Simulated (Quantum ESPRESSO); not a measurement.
# Single-point calculation, with input and output: Ta (part 2 of 2)

The same run, continued: Ta (Im-3m, 1 atom in the cell); Kohn-Sham DFT of a periodic cell, LDA, GBRV 1.5 LDA, no spin polarisation (Quantum ESPRESSO 7.5); cutoff 761.92 eV, 11×11×11 k-mesh, fermi-dirac of 0.05 eV. The structure derives from an entry of the Crystallography Open Database. The volume is scaled by 0.98.

Geometry of the input (Å; fractional positions):
```
-1.6402  1.6402  1.6402
1.6402  -1.6402  1.6402
1.6402  1.6402  -1.6402
Ta 0.0000  0.0000  0.0000
```

What the program printed, continued:
```
   -48.3059 -14.8557 -14.4262 -14.2874  13.0015  18.2301  18.4544  21.7527
    22.0118  23.1212  34.3994  35.6922

          k = 0.3149 0.2362 0.0787 (   839 PWs)   bands (ev):

   -48.2719 -15.1671 -14.5537 -14.2925  14.1074  17.6472  18.3722  22.1363
    23.3756  23.9397  32.6734  34.0785

          k = 0.3936 0.3149 0.0787 (   840 PWs)   bands (ev):

   -48.2458 -15.3954 -14.6510 -14.2956  14.4991  17.2679  19.2521  22.5194
    23.6338  25.9673  31.0817  31.9201

          k = 0.4724 0.3936 0.0787 (   836 PWs)   bands (ev):

   -48.2360 -15.4787 -14.6871 -14.2968  14.5151  17.1362  19.9878  22.4743
    23.8811  27.0201  30.1879  31.1930

          k = 0.3149 0.1575 0.1575 (   843 PWs)   bands (ev):

   -48.2761 -15.0909 -14.5362 -14.3369  14.1955  17.7296  18.0501  21.7631
    23.4798  23.8387  33.1999  35.4348

          k = 0.3936 0.2362 0.1575 (   847 PWs)   bands (ev):

   -48.2486 -15.2753 -14.6861 -14.3584  15.0753  17.3667  18.2084  22.1625
    23.6015  25.9885  31.2653  33.8986

          k = 0.4724 0.3149 0.1575 (   844 PWs)   bands (ev):

   -48.2321 -15.3729 -14.7888 -14.3664  15.2418  17.2567  18.8862  22.4224
    23.8375  27.8259  29.3944  32.5460

          k = 0.4724 0.2362 0.2362 (   847 PWs)   bands (ev):

   -48.2307 -15.2829 -14.8777 -14.3945  15.8282  17.2463  18.2026  22.5684
    23.5287  28.2690  29.1147  33.2804

          k = 0.5511 0.3149 0.2362 (   846 PWs)   bands (ev):

   -48.2240 -15.2422 -14.9963 -14.4044  16.0099  17.3943  18.1480  22.8616
    23.6195  27.8623  29.8073  32.0487

          k = 0.1575 0.1575 0.1575 (   854 PWs)   bands (ev):

   -48.3138 -14.8116 -14.3278 -14.3278  12.7533  18.2738  18.2738  21.9921
    22.4997  22.4997  34.8199  35.9073

          k = 0.2362 0.2362 0.1575 (   846 PWs)   bands (ev):

   -48.2832 -15.0761 -14.4634 -14.3394  14.0195  17.6720  17.8431  22.5159
    23.0041  23.8957  34.2741  34.7977

          k = 0.3149 0.3149 0.1575 (   839 PWs)   bands (ev):

   -48.2550 -15.2849 -14.6141 -14.3501  14.8767  17.2473  18.2478  22.7921
    23.4041  25.9817  31.7516  32.6130

          k = 0.3936 0.3936 0.1575 (   845 PWs)   bands (ev):

   -48.2382 -15.3983 -14.7109 -14.3565  14.9994  17.0306  19.4013  22.9209
    23.6652  27.5883  29.5384  31.5857

          k =-0.0000-0.0000 0.1575 (   855 PWs)   bands (ev):

   -48.3457 -14.3940 -14.3159 -14.3159  11.4846  19.3131  19.3131  19.7448
    21.5644  23.1311  34.7380  34.7739

          k = 0.3149 0.2362 0.2362 (   841 PWs)   bands (ev):

   -48.2585 -15.2278 -14.5717 -14.4171  15.2582  17.3278  17.4841  22.7997
    23.3906  26.0756  32.0662  34.2917

          k = 0.3936 0.3149 0.2362 (   840 PWs)   bands (ev):

   -48.2395 -15.2870 -14.7397 -14.4480  15.8185  17.1347  18.1335  23.0745
    23.6394  28.0909  29.2146  32.8385

          k = 0.4724 0.3936 0.2362 (   842 PWs)   bands (ev):

   -48.2325 -15.2907 -14.8235 -14.4566  15.8259  17.0738  18.8251  23.1611
    23.7493  27.9070  29.0619  32.2126

          k = 0.0000-0.0787 0.2362 (   861 PWs)   bands (ev):

   -48.3194 -14.6453 -14.4058 -14.3349  12.4729  18.8830  19.0366  20.7092
    20.8915  23.4335  35.0615  36.1866

          k = 0.4724 0.3149 0.3149 (   839 PWs)   bands (ev):

   -48.2303 -15.1766 -14.9372 -14.4985  16.2801  17.4796  18.0596  23.3924
    23.6572  27.2281  29.9822  31.9902

          k =-0.0000-0.1575 0.3149 (   848 PWs)   bands (ev):

   -48.2847 -14.9852 -14.5214 -14.3341  13.7007  18.2689  18.4331  21.1910
    22.3923  23.6234  33.3032  35.8073

          k = 0.0787-0.0787 0.3149 (   849 PWs)   bands (ev):

   -48.2895 -14.8760 -14.5091 -14.3930  13.5874  18.4078  18.7864  20.5430
    21.8524  23.7589  33.8779  36.4369

          k =-0.0000-0.2362 0.3936 (   843 PWs)   bands (ev):

   -48.2527 -15.2856 -14.6253 -14.3321  14.4600  17.7650  18.5501  21.8342
    23.7999  24.4654  31.7875  33.7830

          k = 0.0787-0.1575 0.3936 (   843 PWs)   bands (ev):

   -48.2569 -15.1449 -14.6408 -14.4052  14.6825  17.7364  18.5088  21.0652
    23.4400  24.1234  32.3835  35.8658

          k =-0.0000-0.3149 0.4724 (   839 PWs)   bands (ev):

   -48.2336 -15.4589 -14.6861 -14.3307  14.5743  17.4888  19.3271  21.8593
    24.4407  26.2684  30.7433  32.1498

          k = 0.0787-0.2362 0.4724 (   840 PWs)   bands (ev):

   -48.2318 -15.3480 -14.7438 -14.4053  15.1050  17.6992  18.4408  21.5157
    24.0325  26.0735  31.0433  33.9308

          k = 0.1575-0.1575 0.4724 (   848 PWs)   bands (ev):

   -48.2312 -15.2611 -14.8124 -14.4342  15.6156  17.1245  18.5280  21.5189
    23.4131  26.2018  31.1846  35.0881

          k =-0.7873-0.3149-0.3149 (   837 PWs)   bands (ev):

   -48.2225 -15.4227 -14.7821 -14.4046  15.1082  17.7414  18.6312  21.4045
    24.7690  27.2801  29.9099  33.2061

          k =-0.7086-0.2362-0.3149 (   841 PWs)   bands (ev):

   -48.2158 -15.3067 -14.9463 -14.4406  15.9659  17.3020  18.0552  22.0051
    23.8586  28.4351  29.2900  33.2259

          k =-0.6298-0.2362-0.2362 (   844 PWs)   bands (ev):

   -48.2099 -15.1596 -15.1596 -14.4479  16.7378  17.2317  17.2317  23.1858
    23.1858  28.0943  31.0560  31.0560

          k = 0.3149 0.3149 0.3149 (   844 PWs)   bands (ev):

   -48.2423 -15.2482 -14.6043 -14.6043  16.6080  17.1421  17.1421  23.4693
    23.4693  28.3104  29.2593  33.2750

          k = 0.3936 0.3936 0.3149 (   837 PWs)   bands (ev):

   -48.2327 -15.1728 -14.8063 -14.6236  16.7634  17.0837  18.0384  23.5761
    23.7638  27.0584  29.9156  32.7553

          k = 0.0000 0.0000 0.3149 (   847 PWs)   bands (ev):

   -48.2945 -14.7124 -14.4990 -14.4990  13.3960  19.3132  19.4265  19.4265
    20.7712  23.8809  34.4569  37.2543

          k = 0.4724 0.3936 0.3936 (   835 PWs)   bands (ev):

   -48.2301 -14.9723 -14.9723 -14.7079  16.9777  17.6732  17.6732  23.7814
    23.7814  26.1160  31.3807  31.3807

          k =-0.0000-0.0787 0.3936 (   843 PWs)   bands (ev):

   -48.2618 -14.9624 -14.6186 -14.5396  14.5476  18.0379  19.2181  20.1487
    22.1281  23.8978  33.1477  37.7289

          k =-0.0000-0.1575 0.4724 (   839 PWs)   bands (ev):

   -48.2316 -15.2255 -14.7262 -14.5326  15.3046  17.4972  18.8239  20.8239
    24.1678  24.1716  32.3351  35.8367

          k = 0.0787-0.0787 0.4724 (   845 PWs)   bands (ev):

   -48.2315 -15.1246 -14.7621 -14.5950  15.4981  17.1512  19.3879  20.6161
    23.1406  24.2107  32.8858  36.8533

          k =-0.0000-0.2362 0.5511 (   832 PWs)   bands (ev):

   -48.2136 -15.3809 -14.7890 -14.5247  15.3572  17.7925  18.5876  20.6387
    25.6413  26.0249  30.6481  34.4147

          k = 0.0787-0.1575 0.5511 (   840 PWs)   bands (ev):

   -48.2083 -15.2707 -14.8837 -14.5954  15.9105  16.8679  18.9463  21.1876
    23.9941  26.2755  31.3539  34.5152

          k =-0.7873-0.2362-0.2362 (   841 PWs)   bands (ev):

   -48.1996 -15.3272 -14.9287 -14.5922  15.8199  17.1437  18.5884  21.1970
    25.0731  27.9602  29.5123  33.0527

          k =-0.7086-0.1575-0.2362 (   835 PWs)   bands (ev):

   -48.1944 -15.2363 -15.0684 -14.6010  16.4125  16.5203  18.2526  22.6184
    23.8490  28.6307  29.5869  32.2159

          k =-0.0000-0.0000 0.4724 (   835 PWs)   bands (ev):

   -48.2316 -14.9877 -14.7433 -14.7433  15.4500  17.2017  20.2454  20.2454
    22.3366  23.6464  33.6660  37.5077

          k =-0.0000-0.0787 0.5511 (   839 PWs)   bands (ev):

   -48.2038 -15.1496 -14.8553 -14.7823  15.9192  16.4477  20.4221  20.8031
    23.8951  24.1141  33.4698  35.1193

          k =-0.0000-0.1575 0.6298 (   836 PWs)   bands (ev):

   -48.1873 -15.2772 -14.9208 -14.7701  15.7242  16.4227  20.3186  20.6928
    25.7244  26.2866  30.5399  32.8724

          k = 0.0787-0.0787 0.6298 (   837 PWs)   bands (ev):

   -48.1826 -15.2015 -14.9978 -14.8139  15.8641  15.9677  20.2770  22.1728
    24.1723  26.2499  31.3787  32.8343

          k =-0.7873-0.1575-0.1575 (   838 PWs)   bands (ev):

   -48.1747 -15.2213 -15.0654 -14.8093  15.6702  15.9311  20.0908  22.6957
    24.9239  28.5235  29.1200  31.1978

          k =-0.0000-0.0000 0.6298 (   840 PWs)   bands (ev):

   -48.1782 -15.1111 -14.9713 -14.9713  15.6723  15.7598  22.0076  22.0076
    24.1256  24.3820  32.9936  32.9936

          k =-0.0000-0.0787 0.7086 (   845 PWs)   bands (ev):

   -48.1630 -15.1804 -15.0390 -14.9875  15.2839  15.4485  22.5073  22.5119
    25.4734  26.4672  30.0917  30.9078

          k =-0.7873-0.0787-0.0787 (   838 PWs)   bands (ev):

   -48.1557 -15.1390 -15.1390 -14.9994  15.1498  15.1498  22.4812  24.7259
    24.7259  28.7327  28.7327  28.8627

          k =-0.0000-0.0000 0.7873 (   856 PWs)   bands (ev):

   -48.1486 -15.1273 -15.1080 -15.1080  14.8805  14.9292  24.6450  24.6450
    25.4667  26.9188  28.7682  28.7682

     the Fermi energy is    18.7045 ev

!    total energy              =    -141.92256474 Ry
     estimated scf accuracy    <          3.3E-11 Ry
     smearing contrib. (-TS)   =      -0.00050620 Ry
     internal energy E=F+TS    =    -141.92205854 Ry

     The total energy is F=E-TS. E is the sum of the following terms:
     one-electron contribution =     -14.57706365 Ry
     hartree contribution      =      13.94177103 Ry
     xc contribution           =     -42.07305863 Ry
     ewald contribution        =     -99.21370729 Ry

     convergence has been achieved in   8 iterations

     negative rho (up, down):  9.831E-02 0.000E+00

     Forces acting on atoms (cartesian axes, Ry/au):

     atom    1 type  1   force =     0.00000000    0.00000000    0.00000000

     Total force =     0.000000     Total SCF correction =     0.000000

     Computing stress (Cartesian axis) and pressure

     negative rho (up, down):  9.831E-02 0.000E+00
          total   stress  (Ry/bohr**3)                   (kbar)     P=      -54.85
  -0.00037287  -0.00000000  -0.00000000          -54.85       -0.00       -0.00
  -0.00000000  -0.00037287  -0.00000000           -0.00      -54.85       -0.00
  -0.00000000  -0.00000000  -0.00037287           -0.00       -0.00      -54.85

=------------------------------------------------------------------------------=
   JOB DONE.
=------------------------------------------------------------------------------=
```

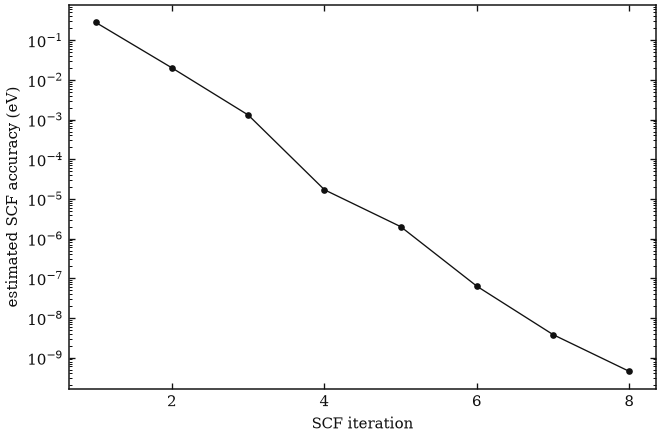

*Convergence of the self-consistent field: estimated SCF accuracy against the iteration.*

The field takes 8 iterations in all.

Results in brief:

| quantity | value |
| --- | --- |
| outcome | converged |
| space group (tolerance 0.01 Å) | Im-3m (229) |
| electrons treated | 13 |
| free energy | −1930.9549 eV |
| Fermi energy | 18.705 eV |
| gap on the k-point mesh | none (metallic) |
| pressure | −5.49 GPa |
| largest force (length of the vector) | under 0.001 eV/Å |
| hardware | 2 threads of Intel Xeon (Granite Rapids), 64 GiB of memory available, shared host |
| wall time | 4.3 s (CPU time 8.2 s) |
| peak memory | 0.22 GiB |

Notes:

Notes on the run: negative rho. Spin–orbit coupling is left out, which matters for Ta. The cell is under a tension of 5.5 GPa at this level, so it is not at its volume of zero pressure.
